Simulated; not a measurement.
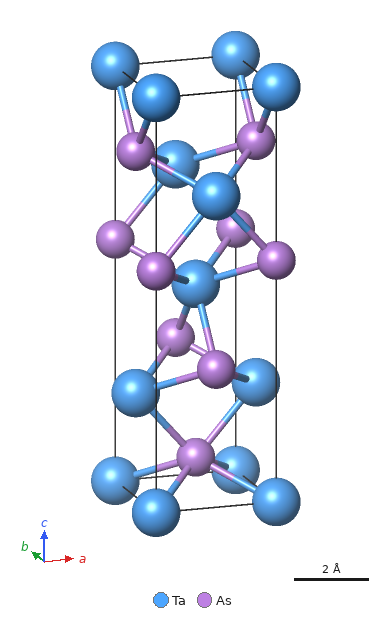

Crystal structure, ball-and-stick style, seen slightly off an axis. The conventional unit cell is drawn as a box. Cell: a = 3.46 Å, b = 3.46 Å, c = 11.73 Å, α = 90.00°, β = 90.00°, γ = 90.00°.

The model was built from a structure listed in the Materials Project. Earlier steps of the study may have refined or changed the cell and positions. A calculation with the program used it as input.

> State composition, symmetry and coordination.

The material is TaAs. Space group: I4_1md (No. 109). Lattice: body-centred tetragonal. In the cell are 4 Ta, 4 As, which makes 4 formula units. Each Ta is bonded to six As in a trigonal prismatic arrangement at about 2.6 Å. Each As atom has six Ta in a trigonal prismatic arrangement at about 2.6 Å around it. Some metal-metal contacts may not be counted. The bonds build a three-dimensional framework.

The numbers come from an electronic-structure code, DFT LDA, scalar-relativistic, plane waves, PAW, using a basis cut at 420 eV, k-points about 0.14 Å⁻¹ apart, Gaussian smearing of 0.1 eV, no spin polarisation.

> What is the electronic character?

No gap: in this calculation bands cross the Fermi level.

> Give the Bader charge of each element.

Ta +1.03 e; As -1.03 e.

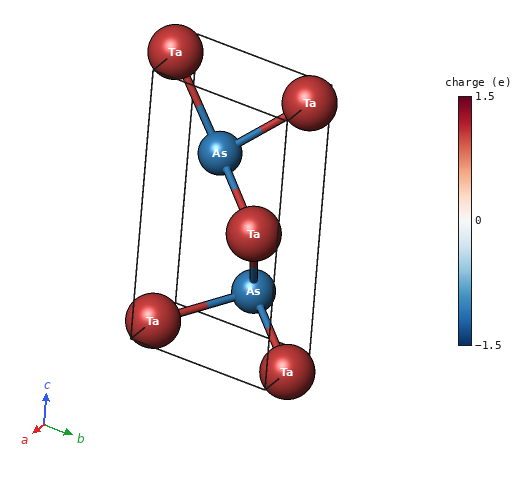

The atoms coloured by those charges. The run's cell of 4 atoms is drawn in a reduced setting, so axes and origin can differ from the first picture.

> Is the structure relaxed at this level of theory?

No. The largest force is 0.01 eV/Å. The pressure is -9.5 GPa, so the cell would contract.

Time and hardware: the LDA single point behind this (4 atoms in its input) took 9.7 min of wall time on one thread of Intel Xeon at 2.7 GHz, with a peak memory of 2.2 GiB. The command was `dft run input.yaml --threads 1 --pin off --max-ram 2560MiB --backend cpu --events-out ev --progress --plain --runs-dir out`. The host was shared, and the program was a development build.
